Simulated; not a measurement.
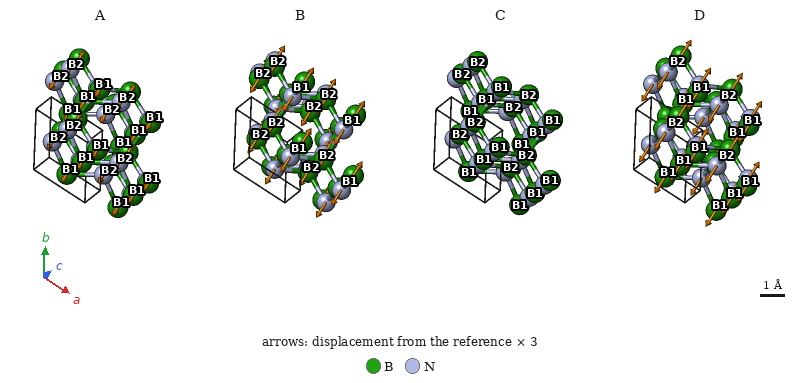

A crystal of BN (P6_3mc): a normal mode at the zone centre (one arbitrary combination within a set of 2 degenerate modes) is frozen in with the cell fixed, the amplitude being the largest displacement of an atom. A ball-and-stick model of the cell of the calculation, repeated 2 × 2 × 2 with one cell outlined, seen along the c axis, with a slight tilt. Orange arrows: displacements from the reference.

Level of theory: DFT PBE, scalar-relativistic, plane waves, PAW. Set-up: plane-wave cutoff 420 eV; k-point mesh 12 × 12 × 6; occupations gaussian; smearing width 0.05 eV; no spin polarisation. Energies (free energies at the smearing named) are counted from the cell as listed in its source, which wasn't relaxed.

Rank the frames from lowest to highest energy.

Answer. Lowest first: C (the amplitude 0.00 Å, 0 meV/cell), A (the amplitude −0.15 Å, 428 meV/cell), B (the amplitude 0.2625 Å, 1343 meV/cell), D (the amplitude −0.30 Å, 1646 meV/cell). Over the whole scan: the harmonic wavenumber of the mode is 472 cm⁻¹, a stable vibration. Of the computed points the lowest is at the amplitude 0.00 Å, 0 meV/cell. At the ends of the scan the energy is 1646 meV/cell (−0.30 Å) and 1753 meV/cell (0.30 Å). The well is nearly symmetric.

Wall time of the runs, where recorded: PBE single point (10 runs, 4 atoms), 2 to 4.6 s each on 1 to 2 threads; PBE phonon run, 21 s on 2 threads. They ran on Intel Xeon Platinum 8259CL (Skylake/Cascade Lake). This isn't a like-for-like benchmark. The hosts were shared, and the program was a development build.
